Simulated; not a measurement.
# Band-structure calculation of GaAs

System: GaAs (2 atoms in the cell).
Method: DFT, r2SCAN, plane waves, PAW, no spin polarisation.

The structure derives from an entry of the Crystallography Open Database. The geometry comes from this level: r2SCAN (a point of a series of strains). It belongs to a series of runs on one base structure; here: hydrostatic strain -2.9%.

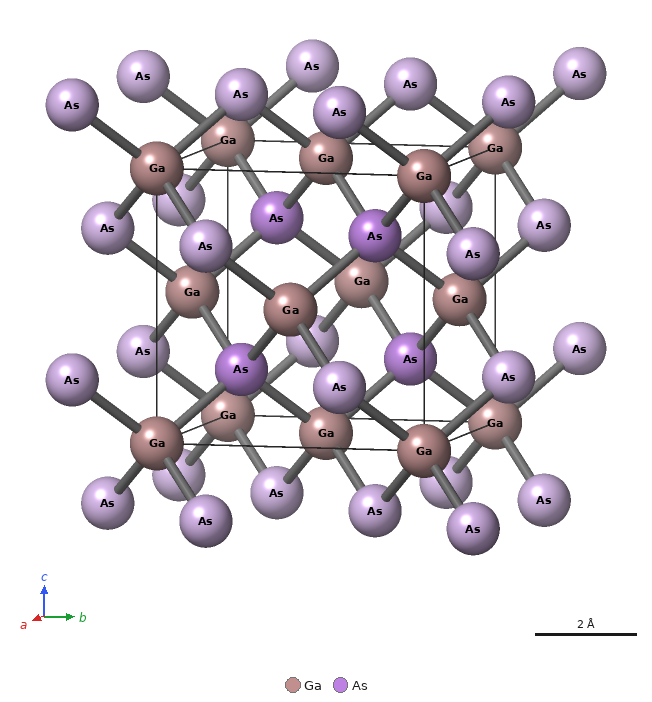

*The structure as given in the input (ball-and-stick view of the cell 4 times as large as that of the calculation, set on its symmetry axes, seen slightly off an axis; neighbours outside the cell are drawn fainter).*

Near neighbours in the crystal (not all of them lie inside the picture): Ga has 4 As at 2.38 Å; As has 4 Ga at 2.38 Å.

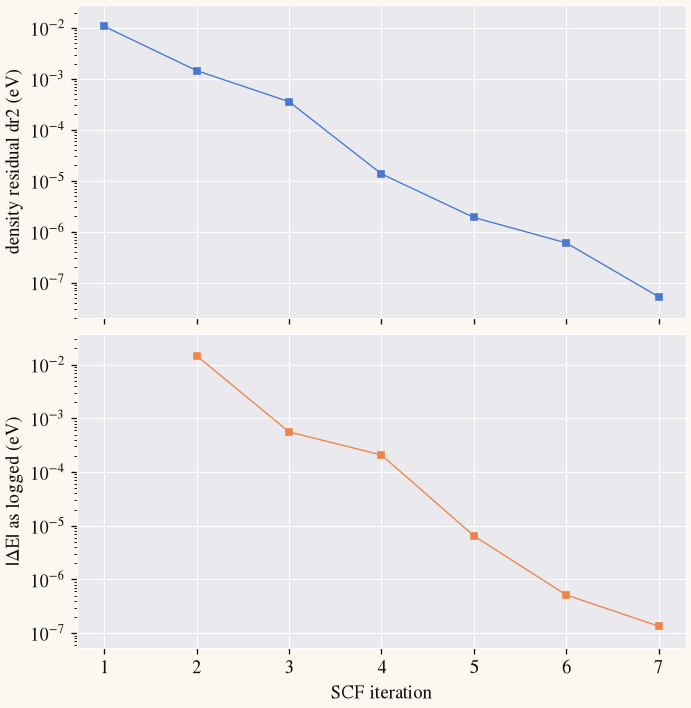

*Convergence of the self-consistent field: density residual dr2 and size of the energy change against the SCF iteration.*

The residual falls at every step.

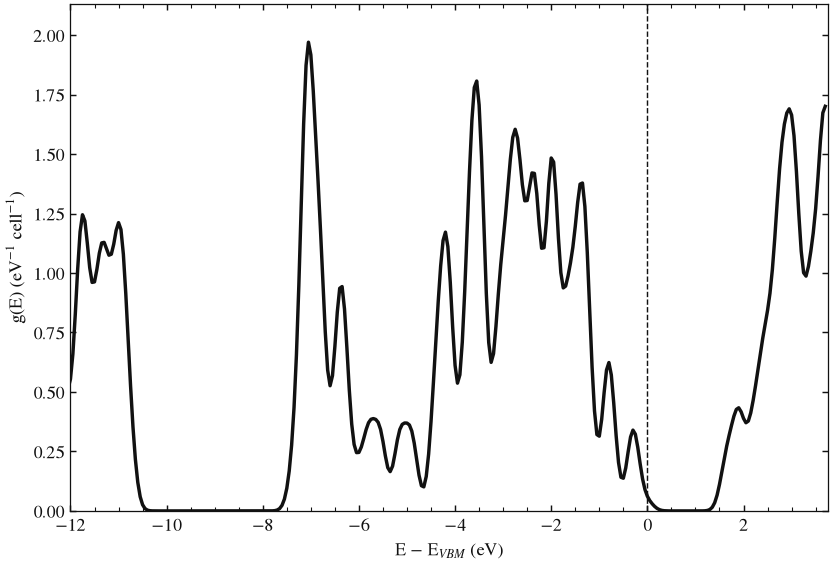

*Density of states (the curve is built from the levels of the k mesh with Gaussians 0.3 eV wide, which also blur the band edges), with energies from the valence-band top.*

There is a gap of 1.60 eV on the k-point mesh. Small ripples come from the finite k-point mesh.

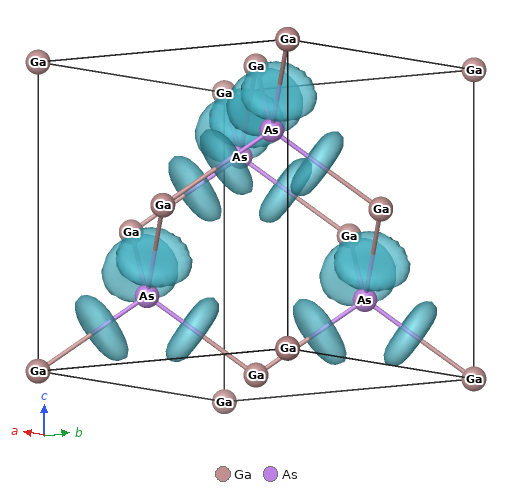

*Isosurface of the electron localisation function at 0.7 (cyan), seen at an oblique angle. Core shells and regions of very low density are left out. Sticks mark near contacts. The outline is the cell set on symmetry axes.*

Values along the shortest contacts: Ga–As (2.38 Å): the ELF peaks at about 0.80 between the atoms, which marks localised, shared-pair bonding. In a PAW calculation such maps are meaningful between the atoms, not at the nuclei.

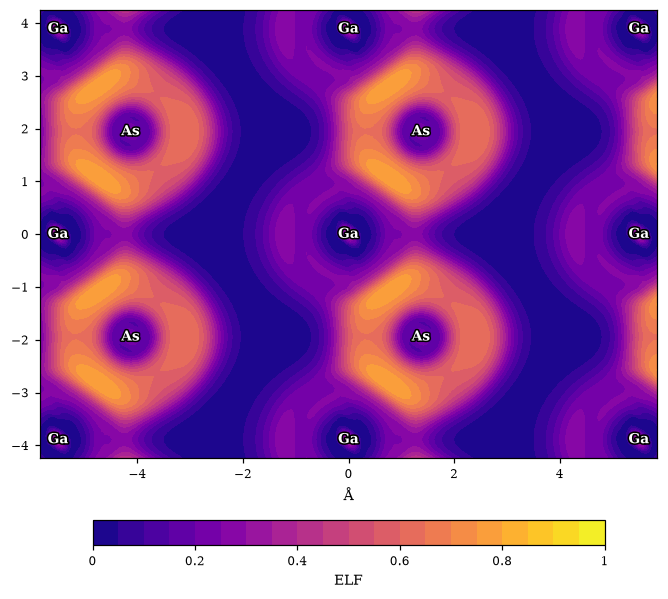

*ELF on the (011) plane of the conventional cell.*

The section cuts through Ga and As sites.

The input and output of the run follow.

The input
```yaml
crystal:
  lattice:
    - [0.0, 2.7509237799, 2.7509237799]
    - [2.7509237799, 0.0, 2.7509237799]
    - [2.7509237799, 2.7509237799, 0.0]
  atoms:
    - { symbol: Ga, position: [0.0, 0.0, 0.0] }
    - { symbol: As, position: [0.25, 0.25, 0.25] }
kpoints:
  mp_grid: { grid: [8, 8, 8] }
  band_path:
    path:
      - [0.0, 0.0, 0.0]
      - [-0.5, -0.5, 0.0]
      - [-0.375, -0.375, 0.25]
      - [-0.375, 0.0, 0.375]
      - [0.0, 0.0, 0.5]
      - [-0.5, -0.25, 0.25]
    npoints: 1
hamiltonian:
  xc: r2scan
scf:
  occupations: { method: fixed }
  n_extra_bands: 4
output:
  forces: true
  stress: true
  eigenvalues: true
  write_density: true
  write_potential: true
  elf: true
  volumetric_format: npy
```

Launched with:
```bash
dft run input.yaml --threads 4 --pin off --max-ram 5529MiB --backend cpu --events-out ev --progress --plain --runs-dir out
```

Log
```
scf.n_extra_bands = 4 over 14 filled bands (N_el = 28.0): the run solves 18 bands
Engine: dft, x86_64-unknown-linux-gnu
Pseudopotentials: kind: paw
Pseudopotential: Ga, paw, valence charge 13, recommended cutoff 500 eV (meta_gga), Ga.paw
Pseudopotential: As, paw, valence charge 15, recommended cutoff 500 eV (meta_gga), As.paw
Functional definition: r2SCAN
  parameter k0 = 0.174
  parameter k1 = 0.065
  parameter a1 = 4.9479
  exchange = r2scan_x(k0 = k0, k1 = k1, a1 = a1)
  correlation = r2scan_c
Crystal: 2 atoms, lattice volume = 41.636 Å³
Basis set: ecut = 500 eV, 1067 PW (Γ), exchange–correlation on 120×120×120 points (64 copies of the dense FFT grid, shifted against one another)
Bands: 18, of which v1, the nominal top of the filled ones, is band 14 counted from 1 (13 counted from 0)
Symmetry: 24 space group operations
Space group: F-43m (ITA 216), of the structure as read, at distance tolerance 3.5e-5 Å
k-points: 29 of 512 (time reversal used)
Non-local potential: Ga, projectors of the file, l = 0: 2, l = 1: 2, l = 2: 3, l = 3: 1
Non-local potential: As, projectors of the file, l = 0: 2, l = 1: 2, l = 2: 3, l = 3: 1
PAW form: soft (Blöchl's): semilocal exchange-correlation on the pseudo side does not see the compensation charge
PAW frozen core: Ga, regenerated for the run's functional (the file was generated under x = pbe(κ = 0.804, μ = 0.2195149727645171), c = pbe(β = 0.06672455060314922))
PAW frozen core: As, regenerated for the run's functional (the file was generated under x = pbe(κ = 0.804, μ = 0.2195149727645171), c = pbe(β = 0.06672455060314922))
PAW one-centre angular grid: Ga, 590 points (default); XC on 160 Gauss nodes
PAW one-centre angular grid: As, 590 points (default); XC on 160 Gauss nodes
Initial density: superposition of atomic densities (neutral atoms: chi_scale 0, normalization atom), corrected by the library's trained network
Initial wavefunctions: pseudopotential atomic-orbital guess
Functional: x = r2scan, c = r2scan; τ floored in thin density (d = 2e-4 eV/Å³)
SCF iter   1: F=—  HF=-8655.653342 eV  |F-HF|=—  |Δ(HF+E_count)|=         —  Δρ=8.12e-3  dr2=1.07e-2  dr2_τ=6.18e-3  ethr=1.77e-3  ⟨swp⟩=4.5  Hψ=2203  notcnv=0  defer=49
preconditioner: auto → none  [insulator: Δε(μ)=1.584 eV  Ē_g=16.769 eV  n_scr=14 (ndim 8)  ℏωp=24.4 eV  f_vac=0.066  ε∞_Penn≈3.1]
SCF iter   2: F=—  HF=-8655.667943 eV  |F-HF|=—  |Δ(HF+E_count)|=   1.46e-2  Δρ=1.70e-3  dr2=1.45e-3  dr2_τ=3.99e-5  ethr=3.84e-5  ⟨swp⟩=3.0  Hψ=1283  notcnv=0  defer=54
SCF iter   3: F=—  HF=-8655.667385 eV  |F-HF|=—  |Δ(HF+E_count)|=   5.58e-4  Δρ=1.54e-3  dr2=3.56e-4  dr2_τ=2.99e-6  ethr=5.17e-6  ⟨swp⟩=2.1  Hψ=849  notcnv=0  defer=52
SCF iter   4: F=—  HF=-8655.667593 eV  |F-HF|=—  |Δ(HF+E_count)|=   2.08e-4  Δρ=2.53e-4  dr2=1.36e-5  dr2_τ=4.43e-7  ethr=1.27e-6  ⟨swp⟩=2.9  Hψ=985  notcnv=0  defer=52
SCF iter   5: F=—  HF=-8655.667587 eV  |F-HF|=—  |Δ(HF+E_count)|=   6.49e-6  Δρ=5.93e-5  dr2=1.90e-6  dr2_τ=1.11e-8  ethr=4.85e-8  ⟨swp⟩=2.0  Hψ=928  notcnv=0  defer=6
SCF iter   6: F=—  HF=-8655.667586 eV  |F-HF|=—  |Δ(HF+E_count)|=   5.14e-7  Δρ=3.11e-5  dr2=6.01e-7  dr2_τ=6.52e-9  ethr=6.79e-9  ⟨swp⟩=2.0  Hψ=928  notcnv=0  defer=2
SCF iter   7: F=-8655.667586 eV  HF=-8655.667586 eV  |F-HF|=3.25e-8  |Δ(HF+E_count)|=   1.35e-7  Δρ=9.23e-6  dr2=5.27e-8  dr2_τ=6.02e-11  ethr=3.57e-10  ⟨swp⟩=8.0  Hψ=3555  notcnv=0
SCF 1 converged in 7 iterations: F = -8655.667586 eV  dr2 = 5.27e-8
  greatest PAW one-centre occupation: 0.999 electrons in one spin orbital (limit 2), on the As atom at site 1 (counted from 0), in its partial waves of l = 2
NSCF: frozen V_eff on 6 k-points
SCF converged after 7 iterations
Free energy (F): -8655.667586 eV
Harris-Foulkes:  -8655.667586 eV  (|F-HF|=3.25e-8)
Internal energy: -8655.667586 eV  (E = F + TS)
E sigma→0 (E₀):  -8655.667586 eV
Fermi energy:    9.104650 eV
--- Per-component energies (eV) ---
  E_band       = -303.460300
  E_kinetic    = 221.129588
  E_local      = -3799.126241  (includes V_loc(G=0)·N_el)
  E_nonlocal   = -243.140425
  E_hartree    = 1930.187523
  E_xc         = -138.037142
  E_vxc        = -145.901637  (∫ρ·V_xc dr)
  E_paw        = -3851.356976  (= ΣΔE_a)
  E_vpaw       = -204.370035  (= ΣTr[D̂ρ^β])
  E_aug_tail   = -0.000052  (compensation charges beyond the density's cutoff)
  E_vtau       = 7.573414  (kinetic-family band-sum trace: ∫τ·v_τ [+ j·A + Jᵃ·Aᵃ] dr)
  E_ewald      = -2773.213383
  E_core_change = -2.110478  (= ΣΔE_core)
  E_smearing   = -0.000000  (= −TS)
  E_closure    = 0.000000  (closes the sum)
  Σ components = -8655.667586   (vs F -8655.667586, Δ=0.00e0)
--- Forces (eV/Å), atoms counted from 1 ---
  atom   1  Ga     0.00000000    -0.00000000    -0.00000000
  atom   2  As    -0.00000000     0.00000000    -0.00000000
  max |Σ_I F_I| component: 1.75e-16 eV/Å
--- Stress (GPa, compression-positive) ---
        7.839192      -0.000000      -0.000000
        0.000000       7.839192       0.000000
       -0.000000       0.000000       7.839192
  P = ⅓ Tr σ = 7.8392 GPa (78.392 kbar)
--- Band table (eV; the first three rows and the last of 29) ---
  k-point 0: bands = ["-26.7959", "-26.7959", "-26.7959", "-26.7797", "-26.7797", "-6.2856", "-6.2856", "-6.2856", "-6.1723", "-6.1723", "-4.7442", "9.1047", "9.1047", "9.1047", "10.7960", "13.1683", "13.1683", "13.1683"]
  k-point 1: bands = ["-26.7958", "-26.7956", "-26.7956", "-26.7796", "-26.7796", "-6.3100", "-6.2805", "-6.2805", "-6.1726", "-6.1726", "-4.5250", "7.1963", "8.8287", "8.8287", "11.5481", "13.5691", "13.5691", "13.8863"]
  k-point 2: bands = ["-26.7956", "-26.7951", "-26.7951", "-26.7795", "-26.7795", "-6.3581", "-6.2695", "-6.2695", "-6.1720", "-6.1720", "-3.9184", "4.7212", "8.3176", "8.3176", "11.2395", "14.1390", "14.1390", "16.0216"]
  k-point 28: bands = ["-26.7953", "-26.7947", "-26.7928", "-26.7799", "-26.7786", "-6.4338", "-6.2389", "-6.2234", "-6.1877", "-6.1678", "-1.6444", "1.9368", "5.0478", "5.2583", "14.2213", "14.5364", "15.2967", "15.6387"]
```

File bands.tsv
```
# k_distance	band_0	band_1	band_2	band_3	band_4	band_5	band_6	band_7	band_8	band_9	band_10	band_11	band_12	band_13	band_14	band_15	band_16	band_17
# fermi_ev = 9.104650
# lock_threshold_ev = 1e-6
# [0, 0, 0] at k_distance = 0.000000
# [-0.5, -0.5, 0] at k_distance = 1.142014
# [-0.375, -0.375, 0.25] at k_distance = 1.545777
# [-0.375, 0, 0.375] at k_distance = 2.245114
# [0, 0, 0.5] at k_distance = 2.944452
# [-0.5, -0.25, 0.25] at k_distance = 3.751978
# levels_relative_to = fermi_ev
# free_energy_ev = -8655.667586
# largest_residual_norms_ev = 2.191e-4 2.292e-4 2.988e-4 2.255e-4 3.075e-4 5.642e-4 6.154e-4 5.925e-4 5.218e-4 5.370e-4 4.453e-4 7.135e-4 5.885e-4 6.602e-4 1.164e-3 8.424e-4 1.374e-3 1.860e-3
0.000000	-35.900506	-35.900506	-35.900506	-35.884325	-35.884325	-15.390230	-15.390230	-15.390230	-15.276930	-15.276930	-13.848880	0.000000	0.000000	0.000000	1.691380	4.063684	4.063684	4.063684
1.142014	-35.901882	-35.897480	-35.897480	-35.885197	-35.882633	-15.553437	-15.319593	-15.319593	-15.315628	-15.259887	-10.832002	-7.401969	-3.088084	-3.088084	1.604069	1.907181	11.579211	11.579211
1.545777	-35.900802	-35.898254	-35.897920	-35.884683	-35.883144	-15.540076	-15.339261	-15.329501	-15.297321	-15.268437	-10.868799	-7.177130	-4.426180	-2.606760	2.221827	5.214139	8.982666	9.039824
2.245114	-35.900802	-35.898254	-35.897920	-35.884683	-35.883144	-15.540076	-15.339261	-15.329501	-15.297321	-15.268437	-10.868799	-7.177130	-4.426180	-2.606760	2.221827	5.214139	8.982666	9.039824
2.944452	-35.900068	-35.899082	-35.899082	-35.883903	-35.883903	-15.516004	-15.362351	-15.362351	-15.271944	-15.271944	-11.716973	-7.303172	-1.319047	-1.319047	1.634426	5.012528	5.012528	8.394295
3.751978	-35.899987	-35.899389	-35.897482	-35.884557	-35.883264	-15.538468	-15.343506	-15.328069	-15.292365	-15.272492	-10.749050	-7.167875	-4.056831	-3.846343	5.116623	5.431789	6.192047	6.534020
```

File rho_z.tsv
```
# z_ang	rho[e/angstrom^3]
# format = dft-planar-average/11
# lattice	0.000000000	2.750923780	2.750923780
# lattice	2.750923780	0.000000000	2.750923780
# lattice	2.750923780	2.750923780	0.000000000
# sites	2
# site	31	0.000000000	0.000000000	0.000000000
# site	33	1.375461890	1.375461890	1.375461890
0.000000	1.496764e0
0.129680	1.416985e0
0.259360	1.190691e0
0.389039	1.009194e0
0.518719	9.911856e-1
0.648399	1.126274e0
0.778079	1.315637e0
0.907759	1.436510e0
1.037438	1.404419e0
1.167118	1.214701e0
1.296798	9.359422e-1
1.426478	6.588123e-1
1.556157	4.437116e-1
1.685837	3.043784e-1
1.815517	2.240279e-1
1.945197	1.789485e-1
2.074877	1.517949e-1
2.204556	1.335282e-1
2.334236	1.209681e-1
2.463916	1.135634e-1
2.593596	1.114125e-1
2.723276	1.152394e-1
2.852955	1.266244e-1
2.982635	1.485694e-1
3.112315	1.878078e-1
3.241995	2.607351e-1
3.371675	3.998610e-1
3.501354	6.432769e-1
3.631034	9.866548e-1
3.760714	1.326786e0
```

File v_z.tsv
```
# z_ang	v_es[eV]	v_tot[eV]
# format = dft-planar-average/11
# xc	r2scan
# density_cutoff_ev	2000
# datasets	Ga=:simpson_from_first_knot:soft:shift=0	As=:simpson_from_first_knot:soft:shift=0
# lattice	0.000000000	2.750923780	2.750923780
# lattice	2.750923780	0.000000000	2.750923780
# lattice	2.750923780	2.750923780	0.000000000
# sites	2
# site	31	0.000000000	0.000000000	0.000000000
# site	33	1.375461890	1.375461890	1.375461890
0.000000	2.848601e0	-9.107872e0
0.129680	2.181125e0	-1.015241e1
0.259360	1.899427e0	-1.068571e1
0.389039	2.065985e0	-1.067732e1
0.518719	2.627895e0	-1.015206e1
0.648399	3.466967e0	-9.216305e0
0.778079	4.444849e0	-8.080410e0
0.907759	5.416117e0	-6.857383e0
1.037438	6.227957e0	-5.669508e0
1.167118	6.758434e0	-4.723279e0
1.296798	7.007477e0	-4.039935e0
1.426478	7.135369e0	-3.428363e0
1.556157	7.334984e0	-2.684491e0
1.685837	7.742915e0	-1.698663e0
1.815517	8.417942e0	-4.881484e-1
1.945197	9.292467e0	8.564595e-1
2.074877	1.017489e1	2.129898e0
2.204556	1.084027e1	3.081627e0
2.334236	1.117514e1	3.629712e0
2.463916	1.121889e1	3.786474e0
2.593596	1.102943e1	3.612518e0
2.723276	1.057901e1	3.163631e0
2.852955	9.847095e0	2.328210e0
2.982635	8.922782e0	1.079046e0
3.112315	7.948234e0	-3.962417e-1
3.241995	7.023604e0	-1.961517e0
3.371675	6.179866e0	-3.510610e0
3.501354	5.400483e0	-4.943078e0
3.631034	4.603399e0	-6.330268e0
3.760714	3.723393e0	-7.753208e0
```

Key numbers

| quantity | value |
| --- | --- |
| outcome | converged |
| space group (tolerance 0.01 Å) | F-43m (216) |
| electrons treated | 28 |
| free energy | −8655.6676 eV |
| Fermi energy | 9.105 eV |
| gap on the k-point mesh | 1.60 eV |
| pressure | 7.84 GPa |
| largest force (length of the vector) | under 0.001 eV/Å |
| hardware | 4 threads of AMD EPYC (Zen 3), 24 GiB of memory available, shared host |
| wall time | 1.7 s (CPU time 5.6 s) |
| peak memory | 0.52 GiB |

The cell is under a pressure of 7.8 GPa at this level, so it is not at its equilibrium volume.
